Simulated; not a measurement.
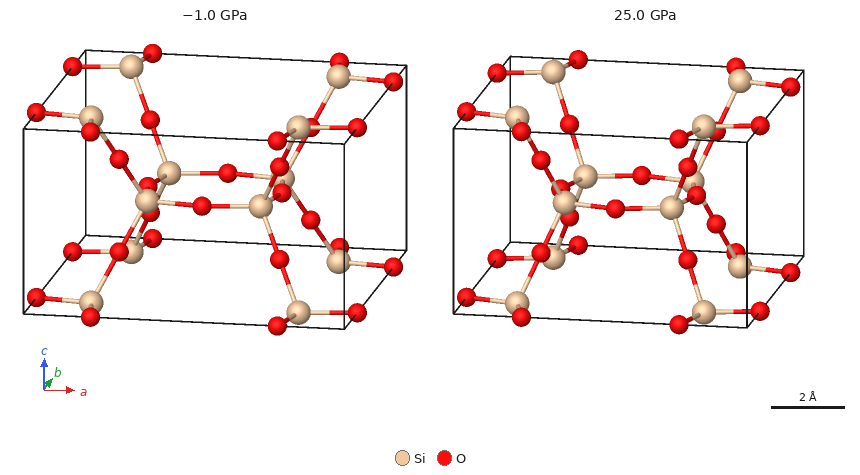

Crystalline SiO2 (set up in I4/mmm), relaxed (cell and atoms) at several target pressures. The picture shows the first and the last member. A ball-and-stick model of the conventional cell (2 times the calculation's cell), seen slightly off an axis. Lengths and directions refer to the drawn axes.

Computed with an electronic-structure code: DFT PBE, scalar-relativistic, plane waves, PAW. Settings: plane-wave cutoff 420 eV; k-point mesh 6 × 6 × 6; occupations gaussian; smearing width 0.02 eV; no spin polarisation; cell and atoms relaxed; force threshold 0.008 eV/Å.

```json
{"pressure (GPa)": "−1.0", "volume (Å³/atom)": "17.978", "a (Å)": "9.039", "c (Å)": "5.281", "band gap (eV)": "5.33"}
{"pressure (GPa)": "0.0", "volume (Å³/atom)": "17.838", "a (Å)": "9.011", "c (Å)": "5.273", "band gap (eV)": "5.36"}
{"pressure (GPa)": "1.0", "volume (Å³/atom)": "17.696", "a (Å)": "8.982", "c (Å)": "5.265", "band gap (eV)": "5.38"}
{"pressure (GPa)": "4.0", "volume (Å³/atom)": "?", "a (Å)": "?", "c (Å)": "?", "band gap (eV)": "?"}
{"pressure (GPa)": "12.0", "volume (Å³/atom)": "16.396", "a (Å)": "8.683", "c (Å)": "5.219", "band gap (eV)": "5.44"}
{"pressure (GPa)": "25.0", "volume (Å³/atom)": "15.081", "a (Å)": "8.269", "c (Å)": "5.294", "band gap (eV)": "5.15"}
```

Fill in the missing row.

Answer. Murnaghan's form V = V₀(1 + B′P/B₀)^(−1/B′), with V₀ = 17.838 Å³ from the row at zero pressure, fits the other rows with B₀ = 135 GPa and B′ = 1.12 (largest miss 0.011 Å³). At 4.0 GPa it gives 17.838 × (1 + 1.12 × 4.0/135)^(−1/1.12) = 17.326 Å³ per atom. The calculation gives 17.302 Å³/atom (a = 8.898 Å, c = 5.245 Å). The estimate is 0.024 Å³/atom too high. For the gap a parabola through the rows −1.0, 0.0, 1.0 gives 5.38 eV, and the calculation 5.43 eV (semilocal gaps, lower than measured ones as a rule). From the first member to the last: O–Si 1.618 → 1.544 Å, O–Si 1.624 → 1.559 Å.

The whole series:

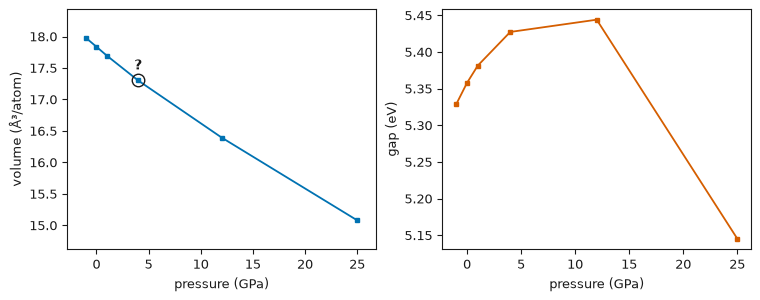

Whether another phase lies lower wasn't checked.

Cost: 6 of the runs behind this (inputs of 12 atoms) took 40 to 67 s of wall time each (median 46 s), on 2 threads of Intel Xeon at 2.6 GHz (Ice Lake). Of these: PBE cell relaxation, 67 s. Launch command: `dft run input.yaml --threads 2 --pin off --max-ram 5120MiB --backend cpu --events-out ev --progress --plain --runs-dir out`. The hosts were shared, so the times are rough. The program was a development build.
